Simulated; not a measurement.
System: rocksalt NaF, space group Fm-3m (No. 225), 2 atoms in the primitive cell. The cell is scaled uniformly. Method: r2SCAN, built-in PAW, no spin polarisation, no spin-orbit coupling, 10×10×10 k mesh, 500 eV cutoff, Fermi-Dirac smearing of 0.05 eV.

At 12.49 Å³/atom the lowest conduction levels at the points plotted lie 7.11 eV (Γ) and 11.60 eV (L) above the valence top at Γ.

How does each level move from 11.74 Å³/atom to 13.24 Å³/atom?

Answer. Γ falls by 0.67 eV and L falls by 0.77 eV. Straight lines against ln V have slopes of −5.6 eV at Γ and −6.5 eV at L. The lowest is the one at Γ, over the whole range, so among these points the gap stays direct.

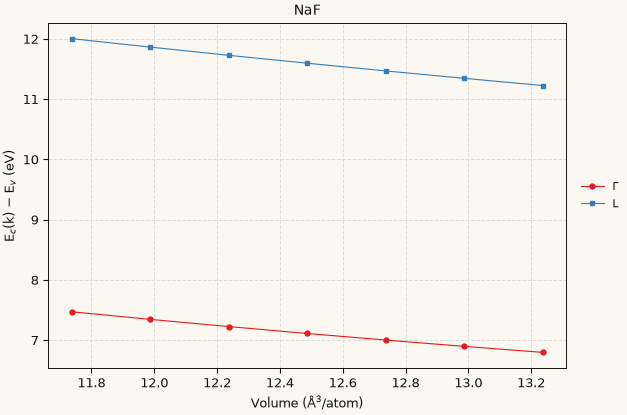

Lowest conduction level at each named k point, counted from the valence-band top at Γ.

| volume | Γ (eV) | L (eV) | pressure (GPa) |
| --- | --- | --- | --- |
| 11.74 Å³/atom | 7.47 | 12.00 | 1.9 |
| 11.99 Å³/atom | 7.35 | 11.86 | 0.6 |
| 12.24 Å³/atom | 7.23 | 11.73 | −0.5 |
| 12.49 Å³/atom | 7.11 | 11.60 | −1.5 |
| 12.74 Å³/atom | 7.00 | 11.47 | −2.4 |
| 12.99 Å³/atom | 6.90 | 11.35 | −3.2 |
| 13.24 Å³/atom | 6.80 | 11.23 | −3.9 |

The PAW data sets were made with another functional. LDA, GGA and most meta-GGA functionals understate gaps.

Wall-clock times with 2 atoms in the input: r2SCAN single point (6 runs), 1.4 to 1.8 s each; r2SCAN band structure, 2.9 s. They ran on one thread of Intel Xeon at 2.3 GHz. Launch command: `dft run input.yaml --threads 1 --pin off --max-ram 3584MiB --backend cpu --events-out ev --progress --plain --runs-dir out`. This isn't a like-for-like benchmark. The hosts were shared, so the times are rough. The program was a development build.
